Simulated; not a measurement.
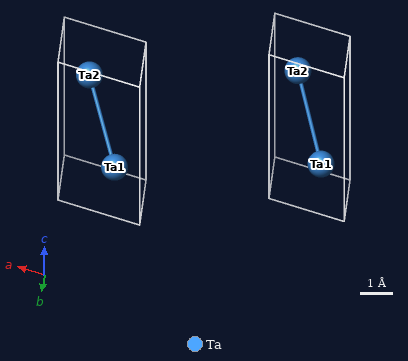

Two geometries of crystalline Ta (a generated structure, set up in P6_3/mmc) (coarse preliminary run), drawn at one scale. One is the start of a relaxation, the other its converged end. Style: ball-and-stick. Shown: the cell of the calculation, from a free direction.

Level of theory: DFT PBE, scalar-relativistic, plane waves, PAW. (plane-wave cutoff 420 eV; k-point mesh 9 × 9 × 4; occupations gaussian; smearing width 0.1 eV; no spin polarisation; cell and atoms relaxed; force threshold 0.05 eV/Å; at most 60 steps)

Question: Which geometry has the lower energy?

Answer: The right one is the relaxed one. Case: Hf → Ta on all its sites, cell and atoms relaxed. Over 5 accepted moves (6 points after the start) the energy falls by 0.476 eV per cell of the calculation. All forces vanish by symmetry, so only the cell relaxes. Pressure: −18.20 GPa at the start and −0.02 GPa at the end. At 1 point the geometry stayed and the basis and grid were re-selected for the new cell (energy shift of 0.5 meV per cell of the calculation at most each time). The atoms keep their places relative to the cell (all moves are under 0.005 Å). The volume changes by −11.6 %, with a = b 3.141 → 2.892 Å (−7.9 %), c 4.966 → 5.177 Å (+4.2 %). Near-neighbour distances that change, for instance: Ta1–Ta1 3.141 → 2.892 Å, Ta1–Ta2 3.075 → 3.080 Å. The space group stays P6_3/mmc (No. 194). The run took roughly 17 core-seconds on a shared host.
